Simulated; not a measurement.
System: LuPd3.

Space group Pm-3m; the calculation finds a residual pressure of about 7 GPa at this fixed cell.

```xyz
4
Lattice="4.0290 0.0000 0.0000 0.0000 4.0290 0.0000 0.0000 0.0000 4.0290" Properties=species:S:1:pos:R:3 pbc="T T T"
Lu    0.0000    0.0000    0.0000
Pd    0.0000    2.0145    2.0145
Pd    2.0145    0.0000    2.0145
Pd    2.0145    2.0145    0.0000
```

Level of theory: DFT PBE, scalar-relativistic, plane waves, PAW.

Question: Which states lie at the band edges, or at the Fermi level if it is a metal?

Answer: The calculation finds no gap at the Fermi level.
The states at the Fermi level: Pd 4d (75 %), Lu 5d (15 %) and Lu 6s (10 %) by Löwdin projection on a minimal orbital set; in space Pd about 90 % and Lu about 10 %.

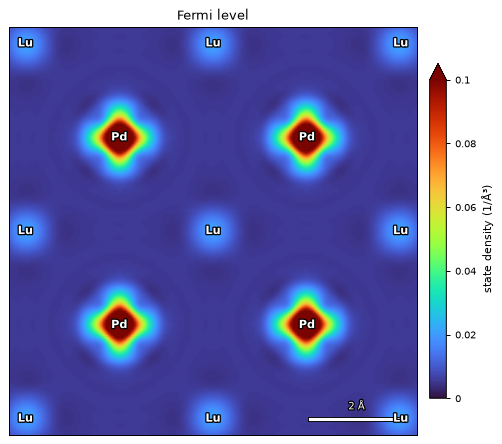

Computed densities of these states (window −0.25 to +0.25 eV about the Fermi level) on the (100) plane of the conventional cell.

The plotted fields are those of the smooth pseudo-waves, so they aren't physical inside the PAW spheres.

Cost: of two timed runs behind this (inputs of 4 atoms), the shorter took 6.5 s of wall time and the longer 20 s, on one thread of Arm Neoverse V1. The hosts were shared, so the times are rough. The program was a development build.
